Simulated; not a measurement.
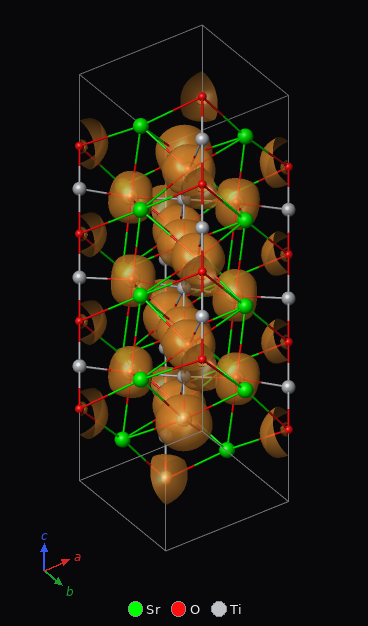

Figure 1: Sr4Ti3O10 (slab). Isosurface of the ELF at 0.6 (orange), seen at an oblique angle. Only the valence region is drawn (cores and ρ < 0.01 e/Å³ removed). Sticks mark near contacts.

Computed without spin polarisation.

The calculation used an electronic-structure code, DFT PBEsol, scalar-relativistic, plane waves, PAW.

Core electrons are frozen (PAW), and the valence fields are smoothed inside the atomic spheres.

### Identify the bonds, lone pairs and shells in this picture.

At this value the surface marks out 20 regions wrapped around O (the valence shell of each), counted in one cell of 34 atoms. Counts are for one cell; the picture repeats the cell along the surface.

Values along some short contacts:
Ti–O (1.91 Å): the ELF peaks at about 0.85 in the valence shell of O, 0.6 Å from its nucleus, and is about 0.25 at the midpoint (no shared electron pair shows on this line). Sr–O (2.50 Å): the ELF is about 0.10 at the midpoint; an ionic contact with no shared pair.

### Does the calculation give a band gap?

It is gapped, with a Kohn–Sham gap of 1.9 eV on the k-point mesh, an upper bound to the gap of this method.

Time and hardware: the PBEsol relaxation behind this (34 atoms in its input) took 3.4 min (wall time) on 4 threads of Intel Xeon Platinum 8259CL (Skylake/Cascade Lake), with a peak memory of 2.9 GiB. The host was shared, and the program was a development build.
